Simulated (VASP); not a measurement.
System: diamond-type C, space group Fd-3m, 2 atoms in the primitive cell; cubic a = 3.567 Å. Starting point: PBEsol, VASP PAW PBE potentials, release 64 (C_GW), no spin polarisation, no spin-orbit coupling, 8×8×8 k mesh, 450 eV cutoff, Gaussian smearing of 0.01 eV (VASP 6.6.1). Many-body step: G0W0 with cutoff of the response function 150 eV, empty bands 100, GW iterations 1 and frequency points 50.

In PBEsol the smallest gap over these k points is 4.01 eV, with direct gaps of 5.54 eV at Γ, 9.78 eV at (0.38, 0.38, 0.00) and 10.92 eV at K.

What does G0W0 give?

Over the k points that were corrected, the smallest gap goes from 4.01 eV in PBEsol (Γ to (0.38, 0.38, 0.00)) to 5.34 eV in G0W0 (Γ to (0.38, 0.38, 0.00)), a change of +1.33 eV (+33 %). Counted from the valence top, the lowest empty level moves by +1.70 eV at Γ, +1.33 eV at (0.38, 0.38, 0.00) and +1.37 eV at K; over the 29 points that were corrected the shifts run from +1.29 to +1.84 eV: a spread of 0.55 eV on a mean of 1.58 eV, so one scissor shift doesn't describe this level. The top filled level also moves against the valence top, by −0.44 eV at W. The quasiparticle weight (renormalisation factor) lies between 0.79 and 0.84 for the top filled and first empty levels.

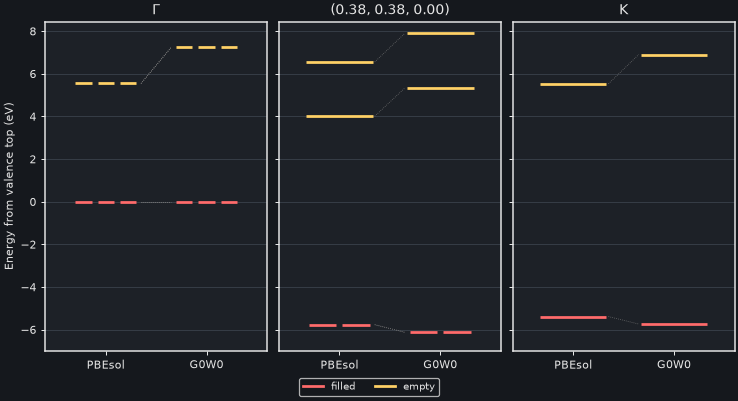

Levels at Γ, (0.38, 0.38, 0.00) and K in PBEsol and in G0W0, each set counted from its own valence top.

| k point | PBEsol direct gap (eV) | G0W0 direct gap (eV) |
| --- | --- | --- |
| Γ | 5.54 | 7.24 |
| (0.38, 0.38, 0.00) | 9.78 | 11.47 |
| K | 10.92 | 12.64 |

Bands, screening cutoff and mesh are small and nothing is extrapolated, so the quasiparticle values aren't converged. The PAW data sets were made with another functional. At ambient pressure diamond is metastable; the stable form of carbon is graphite.

Timing: the VASP run behind this (2 atoms in its input) took 73 s on 8 MPI ranks of Intel Xeon Platinum 8259CL (Skylake/Cascade Lake). Command: `mpirun -np 8 vasp_std > vasp.out`. The host was shared with other jobs.
